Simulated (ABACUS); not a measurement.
## Geometry relaxation of Cd (part 5 of 5)

Cd (P6₃/mmc, 2 atoms in the cell); Kohn-Sham DFT of a periodic cell, PBE, unnamed-code NC PBE, no spin polarisation (ABACUS 3.10.1); cutoff 1360.57 eV, 9×9×5 k-mesh, fermi-dirac of 0.05 eV. The structure derives from an entry of the Crystallography Open Database.

Geometry of the input (Å; fractional positions):
```
2.9789  0.0000  0.0000
-1.4894  2.5798  0.0000
0.0000  0.0000  5.6177
Cd 0.6667  0.3333  0.7500
Cd 0.3333  0.6667  0.2500
```

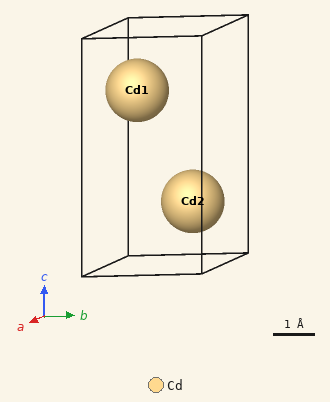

*The geometry at step 6 of the log (spheres-only view of the cell of the calculation, seen slightly off an axis; atoms are numbered from 1 in the order of the input).*

**Trajectory as extended XYZ, continued**
```
2
Lattice="3.0140 0.0000 -0.0000 -1.5070 2.6102 0.0000 -0.0000 -0.0000 5.8314" Properties=species:S:1:pos:R:3:forces:R:3 step=3 energy=-9534.31782 pressure_GPa=-0.27
Cd    1.5070    0.8701    4.3735    0.0000   0.0000   0.0000
Cd    0.0000    1.7401    1.4578    0.0000   0.0000   0.0000
2
Lattice="2.9840 0.0000 -0.0000 -1.4920 2.5842 0.0000 -0.0000 -0.0000 5.9641" Properties=species:S:1:pos:R:3:forces:R:3 step=4 energy=-9534.32747 pressure_GPa=-0.07
Cd    1.4920    0.8614    4.4730    0.0000   0.0000   0.0000
Cd    0.0000    1.7228    1.4910    0.0000   0.0000   0.0000
2
Lattice="2.9809 0.0000 -0.0000 -1.4905 2.5815 0.0000 -0.0000 -0.0000 5.9612" Properties=species:S:1:pos:R:3:forces:R:3 step=5 energy=-9534.32752 pressure_GPa=0.08
Cd    1.4905    0.8605    4.4709    0.0000   0.0000   0.0000
Cd    0.0000    1.7210    1.4903    0.0000   0.0000   0.0000
2
Lattice="2.9814 0.0000 -0.0000 -1.4907 2.5819 0.0000 -0.0000 -0.0000 5.9616" Properties=species:S:1:pos:R:3:forces:R:3 step=6 energy=-9534.32752 pressure_GPa=0.05
Cd    1.4907    0.8606    4.4712    0.0000   0.0000   0.0000
Cd    0.0000    1.7213    1.4904    0.0000   0.0000   0.0000
2
Lattice="2.9809 0.0000 -0.0000 -1.4905 2.5815 0.0000 -0.0000 -0.0000 5.9665" Properties=species:S:1:pos:R:3:forces:R:3 step=7 energy=-9534.32758 pressure_GPa=0.04
Cd    1.4905    0.8605    4.4748    0.0000   0.0000   0.0000
Cd    0.0000    1.7210    1.4916    0.0000   0.0000   0.0000
2
Lattice="2.9797 0.0000 -0.0000 -1.4898 2.5805 0.0000 -0.0000 -0.0000 5.9802" Properties=species:S:1:pos:R:3:forces:R:3 step=8 energy=-9534.32762 pressure_GPa=0.01
Cd    1.4898    0.8602    4.4851    0.0000   0.0000   0.0000
Cd    0.0000    1.7203    1.4950    0.0000   0.0000   0.0000
```

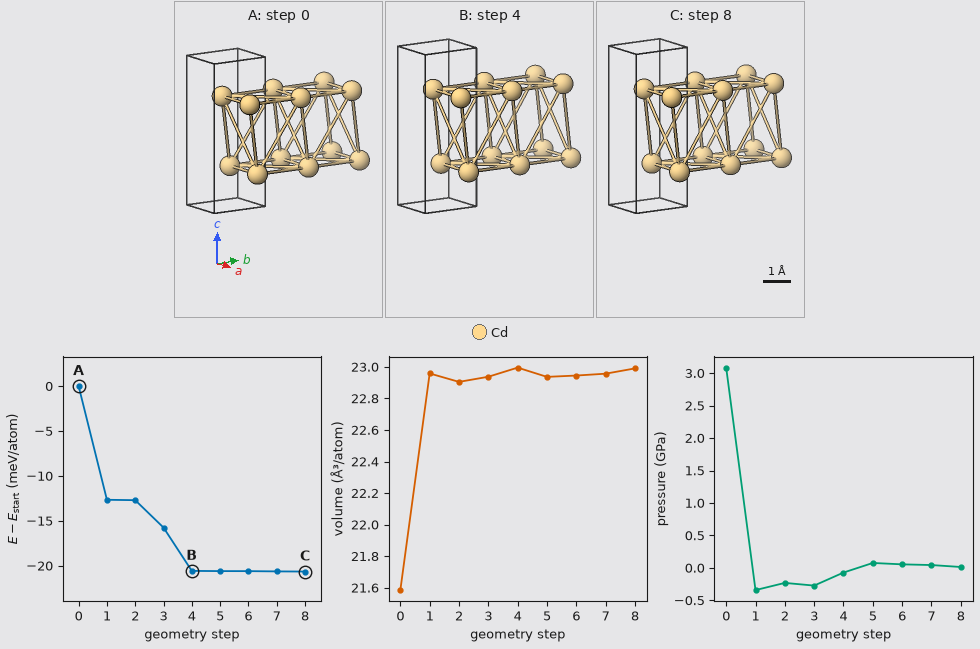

*Frames of the relaxation (ball-and-stick view of the cell of the calculation, repeated 2 × 3 × 1, seen slightly off an axis) above the curves, on which the letters mark them (steps are counted from 0).*

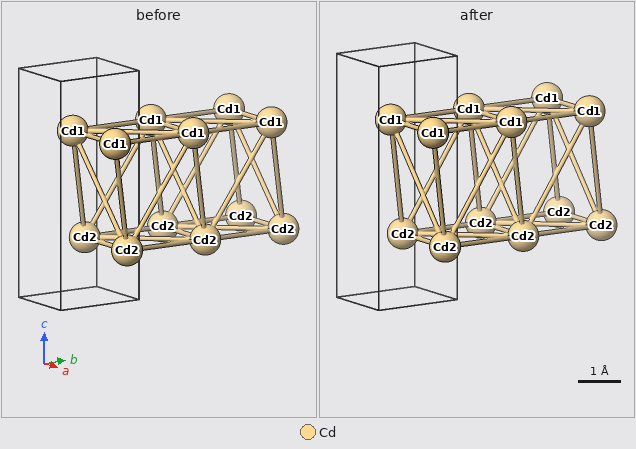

*Before (left) and after (right) the relaxation, at one scale (ball-and-stick view of the cell of the calculation, repeated 2 × 3 × 1, seen slightly off an axis).*

No atom moves by more than 0.005 Å relative to the cell. The drawn cell changes as follows: a = b 2.979 → 2.980 Å (0.0 %), c 5.618 → 5.980 Å (+6.5 %); the volume changes by +6.5 %. Among the contacts that change: Cd1–Cd2 3.294 → 3.450 Å. The space group stays P6_3/mmc (No. 194). After 8 geometry steps the energy has fallen by 20.6 meV per atom. All forces vanish by symmetry, so only the cell relaxes. The pressure goes from 3.09 to 0.01 GPa. (Atoms are counted from 1 in the order of the input.)

**Results in brief**

```tsv
quantity	value
outcome	converged
space group (tolerance 0.01 Å)	P6₃/mmc (194)
electrons treated	40
free energy	−9534.3276 eV
Fermi energy	13.764 eV
pressure	0.01 GPa
final volume	45.98 Å³
largest force (length of the vector) at the end	under 0.001 eV/Å
final cell	a = 2.980 Å, b = 2.980 Å, c = 5.980 Å, α = 90.00°, β = 90.00°, γ = 120.00°
wall time	23 s (CPU time 92 s)
peak memory	0.4 GiB
```

**Remarks**

Points of doubt noted for this run: home made orbitals.

Hardware: 4 MPI ranks of Intel Xeon Platinum 8488C (Sapphire Rapids). The host was shared with other jobs.
